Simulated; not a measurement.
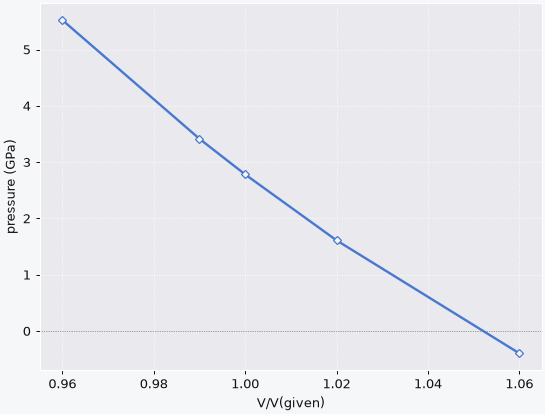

The figure shows the pressure against V/V(given).

Method: periodic Kohn-Sham DFT of a crystal at fixed atoms, scaled to the stated factor times the given cell; pressure positive in compression, energy less spherical unpolarised free atoms. Level: PBE.

> For which of these solids was it computed?
A. Ag, Fm-3m (No. 225), 17.1 Å³/atom
B. TiO₂, P4_2/mnm (No. 136), 10.4 Å³/atom
C. Se, P3_121 (No. 152), 27.3 Å³/atom

C, Se: pressure from −0.396 GPa to 5.524 GPa. The others give: Ag, pressure from −1.2 GPa to 13.1 GPa; TiO₂, pressure from −7.5 GPa to 16.5 GPa.

For Se, limits of the calculation: the atomic fractions, and in a volume scan the shape, are frozen while scaling, which makes layered, chain and framework solids too stiff.

For TiO₂, limits of the calculation: the atomic fractions, and in a volume scan the shape, are frozen while scaling, which makes layered, chain and framework solids too stiff.

Cost: 22 timed runs behind this took 1.3 to 47 s of wall time each (median 2.3 s), on 1 to 2 threads of various Arm Neoverse and Intel Xeon processors. The hosts were shared, so the times are rough. The program was a development build.
